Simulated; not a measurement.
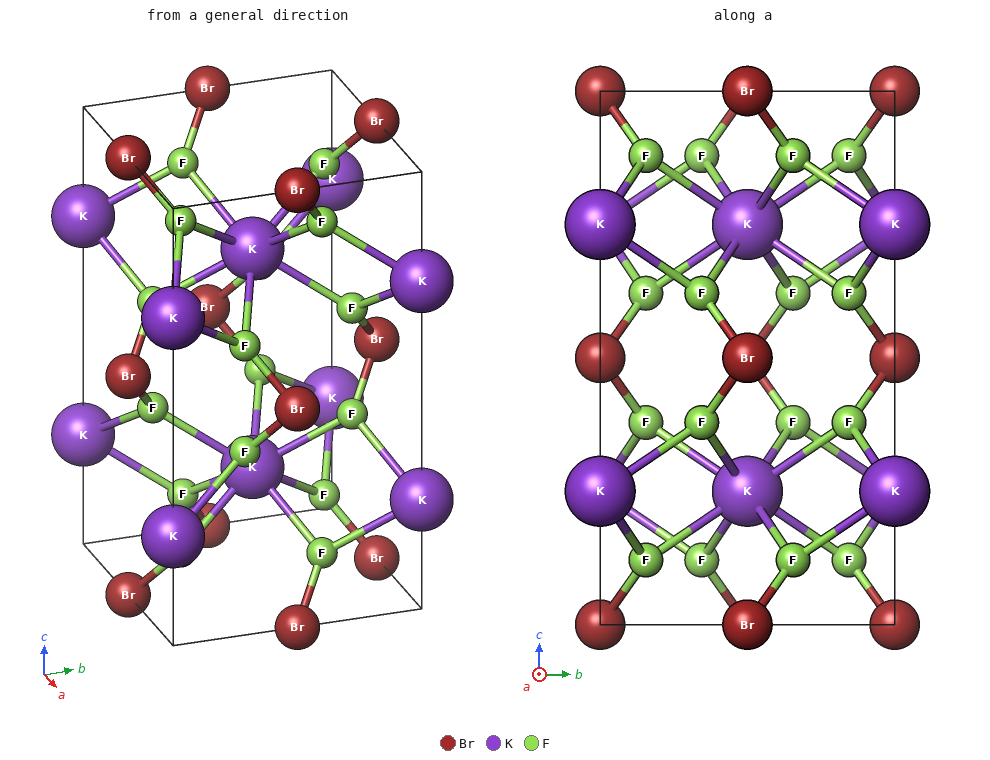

We look at a ball-and-stick model of the crystal from a general direction and along the a axis. The outline marks the conventional unit cell.

Connected in the drawing: Br–F up to 2.05 Å, F–K up to 3.38 Å (cut-off distances).

Q: What composition does the cell have?

A: KBrF$_{4}$. The cell holds 4 K, 4 Br, 16 F, counting shared atoms by their share.

Q: Which of the Bravais lattices applies?

A: Body-centred tetragonal.

Q: Describe the bonded network.

A: With all bonds counted the structure is a three-dimensional framework. Leaving out the bonds to K, what remains is separate BrF4 groups.

This is a structure as deposited in the Crystallography Open Database, scaled to 104.0 % of the listed volume, not relaxed. It went into a calculation with the program.

The run behind this (12 atoms in its input) needed 77 s of wall time on one thread (processor not recorded). The program was a development build.
